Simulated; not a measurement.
# KYS2: biaxial against axial strain

The task, for KYS2: strain the cell in the xy plane and along z independently.

Program: an electronic-structure code. Level of theory: DFT PBEsol, scalar-relativistic, plane waves, PAW. These are calculated values, not measurements.

## 1. The starting structure

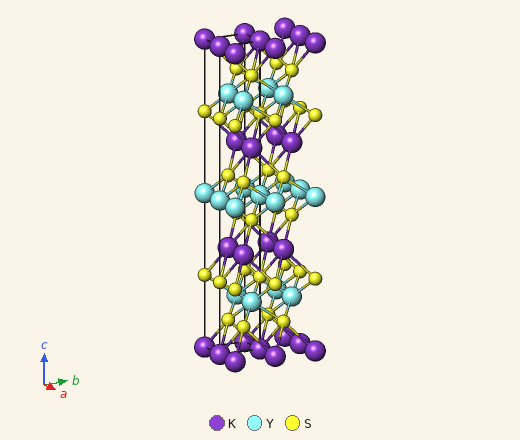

Start, viewed slightly off an axis; potassium purple, yttrium teal, sulfur yellow. 2×2×1 cells are drawn. Atoms on the faces are drawn again on the opposite ones. The cell drawn here is the conventional one.

Structure file:

```xyz
4
Lattice="2.0108 1.1609 7.2947 -2.0108 1.1609 7.2947 0.0000 -2.3219 7.2947" Properties=species:S:1:pos:R:3 pbc="T T T"
K     0.0000    0.0000    0.0000
Y     0.0000    0.0000   10.9420
S     0.0000    0.0000    5.1305
S     0.0000    0.0000   16.7535
```

The cell is taken as given, not relaxed at this level.

## 2. Zero of the scan

Contents of input.yaml:

```yaml
crystal:
  lattice:
    - [2.0108004841, 1.1609362008, 7.29467]
    - [-2.0108004841, 1.1609362008, 7.29467]
    - [0.0, -2.3218724016, 7.29467]
  atoms:
    - { symbol: K, position: [0.0, 0.0, 0.0] }
    - { symbol: "Y", position: [0.5, 0.5, 0.5] }
    - { symbol: S, position: [0.23444, 0.23444, 0.23444] }
    - { symbol: S, position: [0.76556, 0.76556, 0.76556] }
basis:
  ecutwfc: 420
kpoints:
  mp_grid: { grid: [9, 9, 9] }
hamiltonian:
  xc: pbesol
scf:
  occupations: { method: gaussian, width: 0.05 }
output:
  forces: true
  stress: true
  eigenvalues: true
```

Run with:

```sh
$ dft run input.yaml --threads 1 --pin off --max-ram 1228MiB --backend cpu --events-out ev --progress --plain --runs-dir out
```

What it wrote, shortened:

```text
Warning: RAYON_NUM_THREADS=1 ignored (pool sized by the plan → 1); use --threads N
[...]
Pseudopotentials: kind: paw
Pseudopotential: K, paw, valence charge 9, recommended cutoff 420 eV (normal), K.paw
Pseudopotential: Y, paw, valence charge 11, recommended cutoff 420 eV (normal), Y.paw
Pseudopotential: S, paw, valence charge 6, recommended cutoff 420 eV (normal), S.paw
Functional definition: PBEsol
[...]
Crystal: 4 atoms, lattice volume = 102.173 Å³
Basis set: ecut = 420 eV, 1999 PW (Γ), FFT grids on a1−a3, a2−a3, a3, exchange–correlation on 54×54×108 points (8 copies of the dense FFT grid, shifted against one another)
Bands: 20, of which v1, the nominal top of the filled ones, is band 16 counted from 1 (15 counted from 0)
Symmetry: 12 space group operations
Space group: R-3m (ITA 166), of the structure as read, at distance tolerance 4.7e-5 Å
k-points: 85 of 729
[...]
SCF iter   1: F=—  HF=-7088.650101 eV  |F-HF|=—  |Δ(HF+E_count)|=         —  Δρ=4.55e-3  dr2=3.73e-2  ethr=1.77e-3  ⟨swp⟩=6.1  Hψ=8400  notcnv=0
[...]
SCF iter   6: F=-7088.637966 eV  HF=-7088.637966 eV  |F-HF|=1.01e-7  |Δ(HF+E_count)|=   1.60e-6  Δρ=6.30e-6  dr2=5.63e-8  ethr=3.13e-10  ⟨swp⟩=6.7  Hψ=7929  notcnv=0
[...]
SCF converged after 6 iterations
Free energy (F): -7088.637966 eV
[...]
E sigma→0 (E₀):  -7088.637966 eV
Fermi energy:    6.685964 eV
[...]
--- Forces (eV/Å), atoms counted from 1 ---
  atom   1  K     -0.00000000     0.00000000     0.00000000
  atom   2  Y      0.00000000    -0.00000000     0.00000000
  atom   3  S     -0.00000000     0.00000000    -0.09735977
  atom   4  S      0.00000000    -0.00000000     0.09735977
[...]
--- Stress (GPa, compression-positive) ---
       -1.130784       0.000000      -0.000000
        0.000000      -1.130784      -0.000000
       -0.000000      -0.000000      -1.052048
  P = ⅓ Tr σ = -1.1045 GPa (-11.045 kbar)
--- Band table (eV; the first three rows and the last of 85) ---
  k-point 0: bands = ["-35.7016", "-23.1381", "-15.8073", "-15.6518", "-15.6518", "-6.9097", "-6.6428", "-6.6428", "-5.7798", "-4.6965", "2.5944", "3.9569", "3.9569", "5.2737", "5.5707", "5.5707", "8.9949", "8.9949", "9.1760", "9.4144"]
[...]
```

Run time: 5.4 s. Hardware: 1 thread of an x86-64 CPU, shared host; peak memory 0.5 GiB.

The reference gives a free energy of -7088.6380 eV, pressure -1.10 GPa, largest force 0.097 eV/Å and gap on the mesh 2.23 eV.

## 3. The scan: biaxial against axial strain

The cell is strained by p along both x and y and by q along z, with fractional coordinates fixed.

## 4. p = -0.080, q = -0.080

Changes to input.yaml since step 2:

```diff
@@ -2,5 +2,5 @@
   lattice:
-    - [2.0108004841, 1.1609362008, 7.29467]
-    - [-2.0108004841, 1.1609362008, 7.29467]
-    - [0.0, -2.3218724016, 7.29467]
+    - [1.8499364454, 1.0680613047, 6.7110964]
+    - [-1.8499364454, 1.0680613047, 6.7110964]
+    - [0.0, -2.1361226095, 6.7110964]
   atoms:
```

Run with:

```sh
$ dft run input.yaml --threads 1 --pin off --max-ram 1228MiB --backend cpu --events-out ev --progress --plain --runs-dir out
```

What it wrote, shortened:

```text
Warning: RAYON_NUM_THREADS=1 ignored (pool sized by the plan → 1); use --threads N
[...]
Pseudopotentials: kind: paw
Pseudopotential: K, paw, valence charge 9, recommended cutoff 420 eV (normal), K.paw
Pseudopotential: Y, paw, valence charge 11, recommended cutoff 420 eV (normal), Y.paw
Pseudopotential: S, paw, valence charge 6, recommended cutoff 420 eV (normal), S.paw
Functional definition: PBEsol
[...]
Crystal: 4 atoms, lattice volume = 79.561 Å³
Basis set: ecut = 420 eV, 1559 PW (Γ), FFT grids on a1−a3, a2−a3, a3, exchange–correlation on 50×50×96 points (8 copies of the dense FFT grid, shifted against one another)
Bands: 20, of which v1, the nominal top of the filled ones, is band 16 counted from 1 (15 counted from 0)
Symmetry: 12 space group operations
Space group: R-3m (ITA 166), of the structure as read, at distance tolerance 4.3e-5 Å
k-points: 85 of 729
[...]
SCF iter   6: F=-7087.493913 eV  HF=-7087.493913 eV  |F-HF|=2.58e-8  |Δ(HF+E_count)|=   8.59e-7  Δρ=5.45e-6  dr2=2.99e-8  ethr=3.13e-10  ⟨swp⟩=5.8  Hψ=7678  notcnv=0
[...]
SCF converged after 6 iterations
Free energy (F): -7087.493913 eV
[...]
E sigma→0 (E₀):  -7087.493913 eV
Fermi energy:    9.360713 eV
[...]
--- Forces (eV/Å), atoms counted from 1 ---
  atom   1  K      0.00000000     0.00000000     0.00000000
  atom   2  Y      0.00000000     0.00000000    -0.00000000
  atom   3  S      0.00000000    -0.00000000     1.68662373
  atom   4  S      0.00000000     0.00000000    -1.68662373
[...]
--- Stress (GPa, compression-positive) ---
       22.145186       0.000000       0.000000
        0.000000      22.145186       0.000000
        0.000000       0.000000      21.052117
  P = ⅓ Tr σ = 21.7808 GPa (217.808 kbar)
--- Band table (eV; the first three rows and the last of 85) ---
  k-point 0: bands = ["-31.8772", "-20.0457", "-12.3168", "-11.9381", "-11.9381", "-4.2948", "-3.7456", "-3.4702", "-3.4702", "-1.5624", "4.5924", "6.1574", "6.1574", "8.0904", "8.5205", "8.5205", "11.8762", "11.8762", "12.0356", "13.7135"]
[...]
```

Run time: 3.7 s. Hardware: 1 thread of an x86-64 CPU, shared host; peak memory 0.47 GiB.

## 5. Point p = -0.080, q = 0.000

Changes to input.yaml since step 4:

```diff
@@ -2,5 +2,5 @@
   lattice:
-    - [1.8499364454, 1.0680613047, 6.7110964]
-    - [-1.8499364454, 1.0680613047, 6.7110964]
-    - [0.0, -2.1361226095, 6.7110964]
+    - [1.8499364454, 1.0680613047, 7.29467]
+    - [-1.8499364454, 1.0680613047, 7.29467]
+    - [0.0, -2.1361226095, 7.29467]
   atoms:
```

Run with:

```sh
$ dft run input.yaml --threads 1 --pin off --max-ram 1228MiB --backend cpu --events-out ev --progress --plain --runs-dir out
```

What it wrote, shortened:

```text
[...]
SCF converged after 6 iterations
Free energy (F): -7088.103111 eV
[...]
E sigma→0 (E₀):  -7088.103111 eV
Fermi energy:    8.495810 eV
[...]
--- Forces (eV/Å), atoms counted from 1 ---
  atom   1  K     -0.00000000     0.00000000     0.00000000
  atom   2  Y     -0.00000000    -0.00000000    -0.00000000
  atom   3  S      0.00000000    -0.00000000     0.97356061
  atom   4  S      0.00000000     0.00000000    -0.97356061
[...]
--- Stress (GPa, compression-positive) ---
       13.898858       0.000000       0.000000
        0.000000      13.898858       0.000000
        0.000000       0.000000       7.625379
  P = ⅓ Tr σ = 11.8077 GPa (118.077 kbar)
--- Band table (eV; the first three rows and the last of 85) ---
  k-point 0: bands = ["-33.0645", "-21.4134", "-13.3863", "-13.0626", "-13.0626", "-5.3616", "-4.8228", "-4.8228", "-4.4492", "-2.8431", "3.8084", "5.7555", "5.7555", "6.8728", "7.6793", "7.6793", "10.5184", "11.1208", "11.1208", "12.3345"]
[...]
```

It took 4.9 s on 1 thread of an x86-64 CPU, shared host; peak memory 0.48 GiB.

## 6. At p = -0.080, q = 0.080

Changes to input.yaml since step 5:

```diff
@@ -2,5 +2,5 @@
   lattice:
-    - [1.8499364454, 1.0680613047, 7.29467]
-    - [-1.8499364454, 1.0680613047, 7.29467]
-    - [0.0, -2.1361226095, 7.29467]
+    - [1.8499364454, 1.0680613047, 7.8782436]
+    - [-1.8499364454, 1.0680613047, 7.8782436]
+    - [0.0, -2.1361226095, 7.8782436]
   atoms:
```

Run with:

```sh
$ dft run input.yaml --threads 1 --pin off --max-ram 1228MiB --backend cpu --events-out ev --progress --plain --runs-dir out
```

What it wrote, shortened:

```text
[...]
SCF converged after 6 iterations
Free energy (F): -7088.189273 eV
[...]
E sigma→0 (E₀):  -7088.189273 eV
Fermi energy:    7.784023 eV
[...]
--- Forces (eV/Å), atoms counted from 1 ---
  atom   1  K     -0.00000000     0.00000000     0.00000000
  atom   2  Y     -0.00000000     0.00000000    -0.00000000
  atom   3  S      0.00000000    -0.00000000     0.22743699
  atom   4  S     -0.00000000     0.00000000    -0.22743699
[...]
--- Stress (GPa, compression-positive) ---
        8.816822       0.000000       0.000000
        0.000000       8.816822       0.000000
        0.000000       0.000000      -3.243432
  P = ⅓ Tr σ = 4.7967 GPa (47.967 kbar)
--- Band table (eV; the first three rows and the last of 85) ---
  k-point 0: bands = ["-34.1174", "-22.6889", "-14.3215", "-14.0703", "-14.0703", "-6.3913", "-6.0924", "-6.0924", "-4.9972", "-3.8428", "3.1588", "5.4726", "5.4726", "5.8649", "7.0561", "7.0561", "9.1321", "10.4348", "10.4348", "11.2003"]
[...]
```

Run time: 4.3 s. Hardware: 1 thread of an x86-64 CPU, shared host; peak memory 0.49 GiB.

## 7. At p = 0.000, q = -0.080

Changes to input.yaml since step 6:

```diff
@@ -2,5 +2,5 @@
   lattice:
-    - [1.8499364454, 1.0680613047, 7.8782436]
-    - [-1.8499364454, 1.0680613047, 7.8782436]
-    - [0.0, -2.1361226095, 7.8782436]
+    - [2.0108004841, 1.1609362008, 6.7110964]
+    - [-2.0108004841, 1.1609362008, 6.7110964]
+    - [0.0, -2.3218724016, 6.7110964]
   atoms:
```

Run with:

```sh
$ dft run input.yaml --threads 1 --pin off --max-ram 1228MiB --backend cpu --events-out ev --progress --plain --runs-dir out
```

What it wrote, shortened:

```text
[...]
SCF converged after 6 iterations
Free energy (F): -7088.501210 eV
[...]
E sigma→0 (E₀):  -7088.501210 eV
Fermi energy:    7.456587 eV
[...]
--- Forces (eV/Å), atoms counted from 1 ---
  atom   1  K      0.00000000    -0.00000000    -0.00000000
  atom   2  Y      0.00000000     0.00000000    -0.00000000
  atom   3  S      0.00000000     0.00000000     0.40355436
  atom   4  S      0.00000000    -0.00000000    -0.40355436
[...]
--- Stress (GPa, compression-positive) ---
        2.554685       0.000000       0.000000
        0.000000       2.554685      -0.000000
        0.000000      -0.000000       6.634640
  P = ⅓ Tr σ = 3.9147 GPa (39.147 kbar)
--- Band table (eV; the first three rows and the last of 85) ---
  k-point 0: bands = ["-34.6465", "-21.9656", "-14.8268", "-14.6354", "-14.6354", "-5.9373", "-5.4839", "-5.4839", "-5.1791", "-3.6904", "3.2917", "4.3554", "4.3554", "6.3167", "6.3276", "6.3276", "9.6948", "9.6948", "10.2993", "10.8676"]
[...]
```

It took 4.2 s on 1 thread of an x86-64 CPU, shared host; peak memory 0.49 GiB.

## 8. Point p = 0.000, q = 0.080

Changes to input.yaml since step 7:

```diff
@@ -2,5 +2,5 @@
   lattice:
-    - [2.0108004841, 1.1609362008, 6.7110964]
-    - [-2.0108004841, 1.1609362008, 6.7110964]
-    - [0.0, -2.3218724016, 6.7110964]
+    - [2.0108004841, 1.1609362008, 7.8782436]
+    - [-2.0108004841, 1.1609362008, 7.8782436]
+    - [0.0, -2.3218724016, 7.8782436]
   atoms:
```

Run with:

```sh
$ dft run input.yaml --threads 1 --pin off --max-ram 1228MiB --backend cpu --events-out ev --progress --plain --runs-dir out
```

What it wrote, shortened:

```text
[...]
SCF converged after 6 iterations
Free energy (F): -7088.416017 eV
[...]
E sigma→0 (E₀):  -7088.416017 eV
Fermi energy:    6.054196 eV
[...]
--- Forces (eV/Å), atoms counted from 1 ---
  atom   1  K     -0.00000000     0.00000000     0.00000000
  atom   2  Y     -0.00000000     0.00000000     0.00000000
  atom   3  S     -0.00000000     0.00000000    -0.60744561
  atom   4  S      0.00000000    -0.00000000     0.60744561
[...]
--- Stress (GPa, compression-positive) ---
       -3.041764       0.000000      -0.000000
        0.000000      -3.041764      -0.000000
       -0.000000      -0.000000      -7.440469
  P = ⅓ Tr σ = -4.5080 GPa (-45.080 kbar)
--- Band table (eV; the first three rows and the last of 85) ---
  k-point 0: bands = ["-36.6294", "-24.2371", "-16.6612", "-16.5518", "-16.5518", "-7.8517", "-7.7362", "-7.7362", "-6.2513", "-5.4731", "2.0165", "3.6714", "3.6714", "4.4082", "5.0065", "5.0065", "7.8381", "8.3666", "8.3666", "8.6023"]
[...]
```

Wall time 5 s (1 thread of an x86-64 CPU, shared host); peak memory 0.51 GiB.

## 9. At p = 0.080, q = -0.080

Changes to input.yaml since step 8:

```diff
@@ -2,5 +2,5 @@
   lattice:
-    - [2.0108004841, 1.1609362008, 7.8782436]
-    - [-2.0108004841, 1.1609362008, 7.8782436]
-    - [0.0, -2.3218724016, 7.8782436]
+    - [2.1716645228, 1.2538110969, 6.7110964]
+    - [-2.1716645228, 1.2538110969, 6.7110964]
+    - [0.0, -2.5076221937, 6.7110964]
   atoms:
```

Run with:

```sh
$ dft run input.yaml --threads 1 --pin off --max-ram 1228MiB --backend cpu --events-out ev --progress --plain --runs-dir out
```

What it wrote, shortened:

```text
[...]
SCF converged after 6 iterations
Free energy (F): -7088.197911 eV
[...]
E sigma→0 (E₀):  -7088.197911 eV
Fermi energy:    6.065538 eV
[...]
--- Forces (eV/Å), atoms counted from 1 ---
  atom   1  K     -0.00000000     0.00000000     0.00000000
  atom   2  Y     -0.00000000     0.00000000     0.00000000
  atom   3  S      0.00000000    -0.00000000    -0.29369249
  atom   4  S      0.00000000     0.00000000     0.29369249
[...]
--- Stress (GPa, compression-positive) ---
       -7.457366       0.000000       0.000000
        0.000000      -7.457366       0.000000
        0.000000       0.000000       0.025763
  P = ⅓ Tr σ = -4.9630 GPa (-49.630 kbar)
--- Band table (eV; the first three rows and the last of 85) ---
  k-point 0: bands = ["-37.0088", "-23.6238", "-17.0710", "-16.9080", "-16.9080", "-7.3904", "-7.1658", "-7.1658", "-6.2464", "-5.2373", "2.3463", "3.0363", "3.0363", "4.6914", "4.6914", "4.9472", "7.8979", "7.8979", "7.9677", "9.3302"]
[...]
```

Run time: 4.8 s. Hardware: 1 thread of an x86-64 CPU, shared host; peak memory 0.51 GiB.

## 10. At p = 0.080, q = 0.000

Changes to input.yaml since step 9:

```diff
@@ -2,5 +2,5 @@
   lattice:
-    - [2.1716645228, 1.2538110969, 6.7110964]
-    - [-2.1716645228, 1.2538110969, 6.7110964]
-    - [0.0, -2.5076221937, 6.7110964]
+    - [2.1716645228, 1.2538110969, 7.29467]
+    - [-2.1716645228, 1.2538110969, 7.29467]
+    - [0.0, -2.5076221937, 7.29467]
   atoms:
```

Run with:

```sh
$ dft run input.yaml --threads 1 --pin off --max-ram 1228MiB --backend cpu --events-out ev --progress --plain --runs-dir out
```

What it wrote, shortened:

```text
Warning: RAYON_NUM_THREADS=1 ignored (pool sized by the plan → 1); use --threads N
[...]
Pseudopotentials: kind: paw
Pseudopotential: K, paw, valence charge 9, recommended cutoff 420 eV (normal), K.paw
Pseudopotential: Y, paw, valence charge 11, recommended cutoff 420 eV (normal), Y.paw
Pseudopotential: S, paw, valence charge 6, recommended cutoff 420 eV (normal), S.paw
Functional definition: PBEsol
[...]
Crystal: 4 atoms, lattice volume = 119.174 Å³
Basis set: ecut = 420 eV, 2341 PW (Γ), FFT grids on a1−a3, a2−a3, a3, exchange–correlation on 60×60×108 points (8 copies of the dense FFT grid, shifted against one another)
Bands: 20, of which v1, the nominal top of the filled ones, is band 16 counted from 1 (15 counted from 0)
Symmetry: 12 space group operations
Space group: R-3m (ITA 166), of the structure as read, at distance tolerance 4.9e-5 Å
k-points: 85 of 729
[...]
SCF iter   6: F=-7088.065594 eV  HF=-7088.065594 eV  |F-HF|=8.33e-8  |Δ(HF+E_count)|=   8.28e-7  Δρ=5.68e-6  dr2=4.36e-8  ethr=3.13e-10  ⟨swp⟩=5.5  Hψ=7609  notcnv=0
[...]
SCF converged after 6 iterations
Free energy (F): -7088.065594 eV
[...]
E sigma→0 (E₀):  -7088.065594 eV
Fermi energy:    5.269845 eV
[...]
--- Forces (eV/Å), atoms counted from 1 ---
  atom   1  K     -0.00000000     0.00000000     0.00000000
  atom   2  Y      0.00000000     0.00000000    -0.00000000
  atom   3  S      0.00000000    -0.00000000    -0.64523071
  atom   4  S      0.00000000     0.00000000     0.64523071
[...]
--- Stress (GPa, compression-positive) ---
       -8.639827       0.000000       0.000000
        0.000000      -8.639827       0.000000
        0.000000       0.000000      -4.384378
  P = ⅓ Tr σ = -7.2213 GPa (-72.213 kbar)
--- Band table (eV; the first three rows and the last of 85) ---
  k-point 0: bands = ["-37.9430", "-24.6338", "-17.9511", "-17.8218", "-17.8218", "-8.2859", "-8.1661", "-8.1661", "-6.7839", "-6.0469", "1.7194", "2.6470", "2.6470", "4.0113", "4.0113", "4.0526", "7.1065", "7.2471", "7.2471", "7.9364"]
[...]
```

Wall time 6.5 s (1 thread of an x86-64 CPU, shared host); peak memory 0.52 GiB.

## 11. At p = 0.080, q = 0.080

Changes to input.yaml since step 10:

```diff
@@ -2,5 +2,5 @@
   lattice:
-    - [2.1716645228, 1.2538110969, 7.29467]
-    - [-2.1716645228, 1.2538110969, 7.29467]
-    - [0.0, -2.5076221937, 7.29467]
+    - [2.1716645228, 1.2538110969, 7.8782436]
+    - [-2.1716645228, 1.2538110969, 7.8782436]
+    - [0.0, -2.5076221937, 7.8782436]
   atoms:
```

Run with:

```sh
$ dft run input.yaml --threads 1 --pin off --max-ram 1228MiB --backend cpu --events-out ev --progress --plain --runs-dir out
```

What it wrote, shortened:

```text
[...]
SCF converged after 6 iterations
Free energy (F): -7087.687802 eV
[...]
E sigma→0 (E₀):  -7087.687802 eV
Fermi energy:    4.681375 eV
[...]
--- Forces (eV/Å), atoms counted from 1 ---
  atom   1  K      0.00000000     0.00000000     0.00000000
  atom   2  Y     -0.00000000     0.00000000     0.00000000
  atom   3  S      0.00000000    -0.00000000    -1.00183593
  atom   4  S      0.00000000     0.00000000     1.00183593
[...]
--- Stress (GPa, compression-positive) ---
       -8.856575       0.000000       0.000000
        0.000000      -8.856575       0.000000
        0.000000       0.000000      -8.210773
  P = ⅓ Tr σ = -8.6413 GPa (-86.413 kbar)
--- Band table (eV; the first three rows and the last of 85) ---
  k-point 0: bands = ["-38.7590", "-25.5834", "-18.7140", "-18.6237", "-18.6237", "-9.1439", "-9.1121", "-9.1121", "-7.2102", "-6.6755", "1.1979", "2.3622", "2.3622", "3.3043", "3.4994", "3.4994", "6.3243", "6.6683", "6.6683", "6.8520"]
[...]
```

Wall time 5.8 s (1 thread of an x86-64 CPU, shared host); peak memory 0.54 GiB.

## 12. At p = -0.080, q = -0.040

Changes to input.yaml since step 11:

```diff
@@ -2,5 +2,5 @@
   lattice:
-    - [2.1716645228, 1.2538110969, 7.8782436]
-    - [-2.1716645228, 1.2538110969, 7.8782436]
-    - [0.0, -2.5076221937, 7.8782436]
+    - [1.8499364454, 1.0680613047, 7.0028832]
+    - [-1.8499364454, 1.0680613047, 7.0028832]
+    - [0.0, -2.1361226095, 7.0028832]
   atoms:
```

Run with:

```sh
$ dft run input.yaml --threads 1 --pin off --max-ram 1228MiB --backend cpu --events-out ev --progress --plain --runs-dir out
```

What it wrote, shortened:

```text
Warning: RAYON_NUM_THREADS=1 ignored (pool sized by the plan → 1); use --threads N
[...]
Pseudopotentials: kind: paw
Pseudopotential: K, paw, valence charge 9, recommended cutoff 420 eV (normal), K.paw
Pseudopotential: Y, paw, valence charge 11, recommended cutoff 420 eV (normal), Y.paw
Pseudopotential: S, paw, valence charge 6, recommended cutoff 420 eV (normal), S.paw
Functional definition: PBEsol
[...]
Crystal: 4 atoms, lattice volume = 83.020 Å³
Basis set: ecut = 420 eV, 1637 PW (Γ), FFT grids on a1−a3, a2−a3, a3, exchange–correlation on 50×50×100 points (8 copies of the dense FFT grid, shifted against one another)
Bands: 20, of which v1, the nominal top of the filled ones, is band 16 counted from 1 (15 counted from 0)
Symmetry: 12 space group operations
Space group: R-3m (ITA 166), of the structure as read, at distance tolerance 4.4e-5 Å
k-points: 85 of 729
[...]
SCF iter   6: F=-7087.870943 eV  HF=-7087.870943 eV  |F-HF|=5.54e-8  |Δ(HF+E_count)|=   1.39e-6  Δρ=6.36e-6  dr2=4.16e-8  ethr=3.13e-10  ⟨swp⟩=6.3  Hψ=8026  notcnv=0
[...]
SCF converged after 6 iterations
Free energy (F): -7087.870943 eV
[...]
E sigma→0 (E₀):  -7087.870943 eV
Fermi energy:    8.906066 eV
[...]
--- Forces (eV/Å), atoms counted from 1 ---
  atom   1  K     -0.00000000     0.00000000     0.00000000
  atom   2  Y     -0.00000000     0.00000000     0.00000000
  atom   3  S      0.00000000    -0.00000000     1.33666869
  atom   4  S     -0.00000000     0.00000000    -1.33666869
[...]
--- Stress (GPa, compression-positive) ---
       17.539716       0.000000       0.000000
        0.000000      17.539716       0.000000
        0.000000       0.000000      13.993075
  P = ⅓ Tr σ = 16.3575 GPa (163.575 kbar)
--- Band table (eV; the first three rows and the last of 85) ---
  k-point 0: bands = ["-32.4895", "-20.7423", "-12.8706", "-12.5166", "-12.5166", "-4.8373", "-4.1578", "-4.1578", "-4.1190", "-2.2384", "4.1815", "5.9395", "5.9395", "7.4529", "8.0685", "8.0685", "11.2589", "11.4878", "11.4878", "12.9820"]
[...]
```

It took 4 s on 1 thread of an x86-64 CPU, shared host; peak memory 0.48 GiB.

(Continued in part 2 of 2.)
